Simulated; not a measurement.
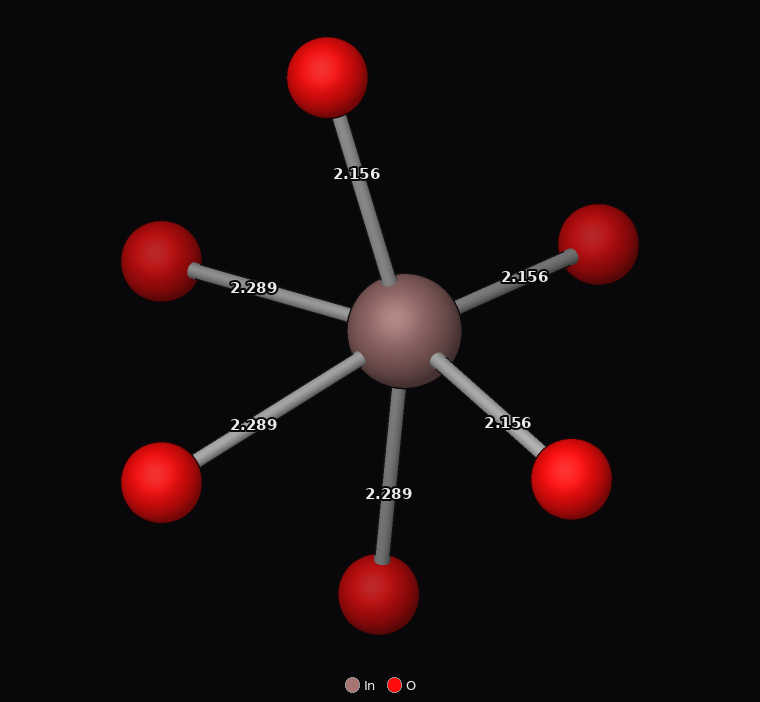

The surroundings of site In1 (at 0.333, 0.667, 0.309) in In$_{2}$O$_{3}$ (R-3c, No. 167), with bond lengths in Å.

Source of the atomic positions: the end point of a relaxation with the program, DFT PBE, scalar-relativistic, plane waves, PAW.

```yaml
crystal:
  lattice:
    - [5.57548, 0.00000, 0.00000]
    - [-2.78774, 4.82851, 0.00000]
    - [0.00000, 0.00000, 14.75675]
  atoms:
    - { symbol: In, position: [0.33333, 0.66667, 0.30944] }
    - { symbol: In, position: [0.66667, 0.33333, 0.19056] }
    - { symbol: In, position: [0.00000, 0.00000, 0.35722] }
    - { symbol: In, position: [0.66667, 0.33333, 0.47611] }
    - { symbol: O, position: [0.62992, 0.96325, 0.41667] }
    - { symbol: O, position: [0.33333, 0.37008, 0.41667] }
    - { symbol: O, position: [0.03675, 0.66667, 0.41667] }
    - { symbol: O, position: [0.70342, 0.70342, 0.25000] }
    - { symbol: O, position: [0.29658, 0.00000, 0.25000] }
    - { symbol: O, position: [0.00000, 0.29658, 0.25000] }
    - { symbol: In, position: [0.00000, 0.00000, 0.64278] }
    - { symbol: In, position: [0.33333, 0.66667, 0.52389] }
    - { symbol: In, position: [0.66667, 0.33333, 0.69056] }
    - { symbol: In, position: [0.33333, 0.66667, 0.80944] }
    - { symbol: O, position: [0.29658, 0.29658, 0.75000] }
    - { symbol: O, position: [0.00000, 0.70342, 0.75000] }
    - { symbol: O, position: [0.70342, 0.00000, 0.75000] }
    - { symbol: O, position: [0.37008, 0.03675, 0.58333] }
    - { symbol: O, position: [0.96325, 0.33333, 0.58333] }
    - { symbol: O, position: [0.66667, 0.62992, 0.58333] }
    - { symbol: In, position: [0.66667, 0.33333, 0.97611] }
    - { symbol: In, position: [0.00000, 0.00000, 0.85722] }
    - { symbol: In, position: [0.33333, 0.66667, 0.02389] }
    - { symbol: In, position: [0.00000, 0.00000, 0.14278] }
    - { symbol: O, position: [0.96325, 0.62992, 0.08333] }
    - { symbol: O, position: [0.66667, 0.03675, 0.08333] }
    - { symbol: O, position: [0.37008, 0.33333, 0.08333] }
    - { symbol: O, position: [0.03675, 0.37008, 0.91667] }
    - { symbol: O, position: [0.62992, 0.66667, 0.91667] }
    - { symbol: O, position: [0.33333, 0.96325, 0.91667] }
```

Bond valence s = exp((R0 − d)/b), R0 fitted to published crystal structures with b = 0.37 Å; R0 in Å: In3+–O 1.892.

Question: Calculate the bond-valence sum of In1 from the bonds drawn.

Answer: 3 × 0.490 + 3 × 0.342 = 2.50 v.u., against a formal valence of 3: underbonded (bonds long for this ion) by 0.50.

Question: And over the whole structure?

Answer:
| site | x, y, z | formal valence | bond-valence sum | difference |
| --- | --- | --- | --- | --- |
| In1 | 0.333, 0.667, 0.309 | +3 | 2.54 | -0.46 |
| O1 | 0.630, 0.963, 0.417 | −2 | 1.70 | -0.30 |

These sums include all anions within 5 Å. The global instability index (root mean square of the differences over all atoms) is 0.37 v.u.: above 0.2, which by the usual rule of thumb marks a strained structure, or a parameter that doesn't suit the bond. Cells relaxed with PBE tend to have slightly long bonds, which would lower such sums; a cell held at other lengths needn't follow.

Run time: the PBE cell relaxation behind this (10 atoms in its input) took 61 s on one thread of Arm Neoverse V2, with a peak memory of 0.56 GiB. Launch command: `dft run input.yaml --threads 1 --pin off --max-ram 2560MiB --backend cpu --events-out ev --progress --plain --runs-dir out`. The host was shared with other jobs. The program was a development build.
